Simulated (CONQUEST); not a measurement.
# Run report: Al, density-of-states run

System: Al (P-1, 2 atoms in the cell).
Method: Kohn-Sham DFT of a periodic cell, PBE, PseudoDojo NC PBE, no spin polarisation (CONQUEST 1.3).

The structure derives from an entry of the Crystallography Open Database.

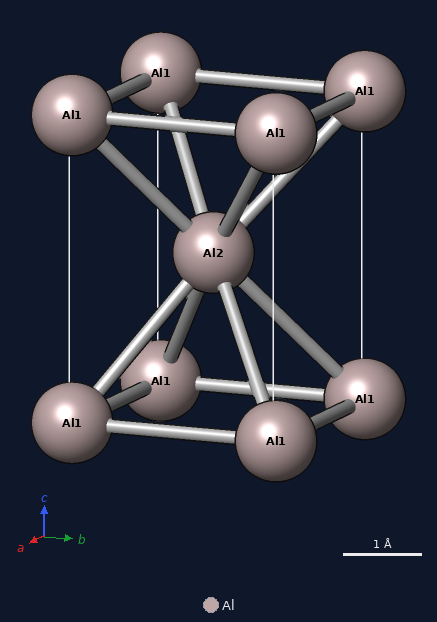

**Figure 1.** The structure (ball-and-stick view of the cell of the calculation, seen slightly off an axis; atoms are numbered from 1 in the order of the input). Near neighbours in the crystal (not all of them lie inside the picture): Al has 12 Al at 2.79 to 2.94 Å.

Input file:
```
IO.Title Al
IO.Coordinates coords.dat
IO.FractionalAtomicCoords F
IO.Iprint 2
IO.Iprint_init 1
General.NumberOfSpecies 1
General.PseudopotentialType hamann
General.DistanceUnits A
AtomMove.TypeOfRun static
AtomMove.FullStress T
Grid.GridCutoff 80
DM.SolutionMethod diagon
Diag.MPMesh T
Diag.GammaCentred T
Diag.MPMeshX 4
Diag.MPMeshY 4
Diag.MPMeshZ 3
Diag.kT 0.00183747
minE.SCTolerance 1e-6
SC.MaxIters 100
IO.AtomChargeOutput T
SC.KerkerPreCondition T
IO.writeDOS T
IO.write_proj_DOS T
IO.DumpChargeDensity T
IO.DumpTotPot T
%block ChemicalSpeciesLabel
1 26.980 Al
%endblock
```

Hardware: 1 thread of AMD EPYC (Zen 5), 16 GiB of memory available, shared host.

Launch command:
```bash
Conquest, then PostProcessCQ with the Process lines added to Conquest_input
```

What the program printed:
```
Simulation cell dimensions:     2.8635 A  x     2.8635 A  x     4.0496 A

      Atomic coordinates (A )
         Atom         X         Y         Z  Species
            1    0.0311    0.0929    7.6301        1
            2    2.7628    2.6768    3.9081        1

         Monkhorst-Pack mesh:   4 x   4 x   3 gamma-centred
        This calculation includes non-local pseudopotentials,
         with a maximum core radius of      8.23709393

    Job title: Al
    Job to be run: static calculation

    Ground state search:
      Support functions represented with PAO basis
      1:1 PAO to SF mapping
      Non-spin-polarised electrons
      Solving for the K matrix using diagonalisation
      Using Fermi-Dirac smearing

    Integration grid size:     24 x   24 x   32

    Integration grid spacing:  0.119 A  x 0.119 A  x 0.127 A

    Number of species:  1
    --------------------------------------------------------
    |   #  mass (au)  Charge (e)  SF Rad (A )  NSF  Label  |
    --------------------------------------------------------
    |   1     26.980       3.000        4.556   13  Al     |
    --------------------------------------------------------
          SCF tolerance:                 0.00000100
          SCF iterations:               100

    The functional used will be GGA PBE96

           radial cut-off to be used is taken to be max PAO cut-off radius for this species:    8.237094

           greatest ang. mom. for making density from PAOs:  2
    Minimum blocs/proc is      288. Maximum blocs/proc is      288
    set_atom_dens: In set_atomic_density, electrons :       6.000000000000
 matrix_size & matrix_size_padH =           26          26

    Screened ion int: energy:      -2.389022478274 Ha

    new_SC_potl: Starting.  Tolerance:  0.10000E-05

    PulayMixSC: Starting Pulay mixing, A_up =  0.500 A_dn =  0.500
    PulayMixSC: Spin non-polarised calculation.
    PulayMixSC: with Kerker preconditioning, q0 =  0.100
          Harris-Foulkes Energy            :        -4.619742724423284 Ha
          GroundState Energy (E-(1/2)TS)   :        -4.620003274392251 Ha
          Free Energy (E-TS)               :        -4.620263824361218 Ha
          DFT Total Energy                 :        -4.618884869385251 Ha
          Total number of electrons        :         6.000000000000041
    PulayMixSC: Pulay iteration     1 residual:              0.44187E-02
          Harris-Foulkes Energy            :        -4.619242752804595 Ha
          GroundState Energy (E-(1/2)TS)   :        -4.619501877438795 Ha
          Free Energy (E-TS)               :        -4.619761002072995 Ha
          DFT Total Energy                 :        -4.618963887427675 Ha
          Total number of electrons        :         6.000021029586899
    PulayMixSC: Pulay iteration     2 residual:              0.24404E-02
          Harris-Foulkes Energy            :        -4.618984383752641 Ha
          GroundState Energy (E-(1/2)TS)   :        -4.619241204255132 Ha
          Free Energy (E-TS)               :        -4.619498024757623 Ha
          DFT Total Energy                 :        -4.618980509673850 Ha
          Total number of electrons        :         6.000044350808397
    PulayMixSC: Pulay iteration     3 residual:              0.12740E-03
          Harris-Foulkes Energy            :        -4.618982289097390 Ha
          GroundState Energy (E-(1/2)TS)   :        -4.619239186965754 Ha
          Free Energy (E-TS)               :        -4.619496084834119 Ha
          DFT Total Energy                 :        -4.618982271413277 Ha
          Total number of electrons        :         6.000041010093283
    PulayMixSC: Pulay iteration     4 residual:              0.27926E-04
          Harris-Foulkes Energy            :        -4.618982405145532 Ha
          GroundState Energy (E-(1/2)TS)   :        -4.619239242037149 Ha
          Free Energy (E-TS)               :        -4.619496078928766 Ha
          DFT Total Energy                 :        -4.618982404930632 Ha
          Total number of electrons        :         6.000039783937957
    PulayMixSC: Pulay iteration     5 residual:              0.22908E-05
          Harris-Foulkes Energy            :        -4.618982420568067 Ha
          GroundState Energy (E-(1/2)TS)   :        -4.619239259695346 Ha
          Free Energy (E-TS)               :        -4.619496098822624 Ha
          DFT Total Energy                 :        -4.618982420546438 Ha
          Total number of electrons        :         6.000039813123439
    PulayMixSC: Pulay iteration     6 residual:              0.81586E-06
    PulayMixSC: Reached SCF tolerance of  0.81586E-06 after      6 iterations
      | Number of electrons      =         6.000040
      |* band energy as 2Tr[K.H] =        -2.230543615666490 Ha
      |  screened ion-ion energy =        -2.389022478274410 Ha
      |  Ha correction           =         0.000638589316599 Ha
      |  XC correction           =        -0.000055920770779 Ha
      | GS Energy as E-(1/2)TS   =        -4.619239259695346 Ha
      | Free Energy as E-TS      =        -4.619496098822624 Ha
      |* Harris-Foulkes energy   =        -4.618982420568067 Ha
      |* DFT total energy        =        -4.618982420546438 Ha
      |  estimated accuracy      =        -0.000000000021629 Ha
    get_E_and_F: Change in energy during last step of electronic optimisation: -0.15423E-07

    BIBLIOGRAPHY: Please consider citing the following references in the conquest.bib file

    CONQUEST:         Bowler2002pt, Miyazaki2004, Nakata2020
    Basis:            Bowler2019
    DM:               Bowler:2006xr
    Pseudopotentials: Hamann2013, Bowler2019
    XC functional:    Perdew1996
```

File coords.dat:
```
    2.8635066920     0.0000000000     0.0000000000
    0.0000000000     2.8635066920     0.0000000000
    0.0000000000     0.0000000000     4.0496100000
2
  0.0164737540   0.0491835909  -0.0119099030 1 T T T
  1.4620320658   1.4165166269   2.0680912813 1 T T T
```

File PostProcessCQ.log:
```
CONQUEST charge density conversion and STM image simulation

D. R. Bowler (UCL) and A. Nakata (NIMS)

  Creating projected density of states (pDOS); also generating DOS

  Calculating density of states (DOS)
    Reading k-points from eigenvalues file, not setting from input file
    Fermi level:     -0.22221 Ha   (=    -6.047 eV)
  Reading bands between   -0.100E+13Ha and    0.100E+13Ha
  Bands     1 to    26 were written out by CONQUEST
  DOS lower limit set by user:     -1.02220 Ha
  DOS upper limit set by user:      0.27780 Ha
  Sigma set by user:     0.005000 Ha
  Dividing DOS into   401 bins of width     0.003350 Ha
 iDOS_low is    0.0000000000000000
  DOS between      -1.042 Ha and Ef integrates to        6.000 electrons
  DOS between      -1.042 Ha and       0.298 Ha integrates to       19.830 electrons

  Calculating projected density of states (DOS)
    Resolving in l
    Producing pDOS for all atoms in cell
  Opening block file: hilbert_make_blk.dat
  Original run on        1 processors
  Results of integrating pDOS between      -1.042 and       0.298 Ha (electrons per atom).
       Atom       Total        l=0        l=1        l=2
          1       3.000      0.998      0.940      1.061
          2       3.000      0.999      0.940      1.061
  Integrated pDOS:       6.000 electrons
```

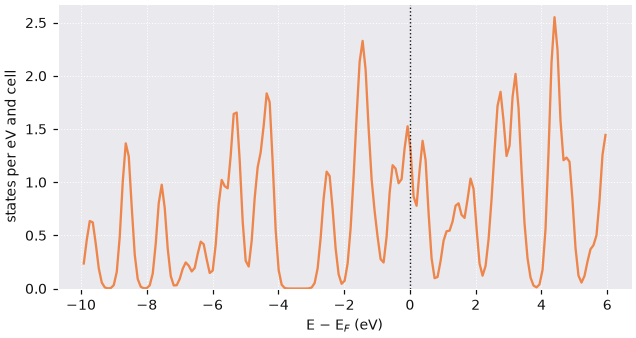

**Figure 2.** Density of states from the levels on the mesh of the run, whose fine structure reflects that mesh, with energies from the Fermi level of the run. At the top of the window the curve may fall because the computed bands end.

Key numbers:

- outcome: converged
- space group (tolerance 0.01 Å): P-1 (2)
- electrons treated: 6
- free energy: −125.7029 eV
- Fermi energy of the self-consistent step: −6.047 eV
- gap on the k-point mesh: none (metallic)
- wall time: 5.5 s
- peak memory: 0.22 GiB

Settings noted for this run: SC.KerkerPreCondition set to T. The settings depart from the standard set-up of this series, which can bear on the numbers. Points of doubt noted for this run: output prints bohr positions as angstrom.
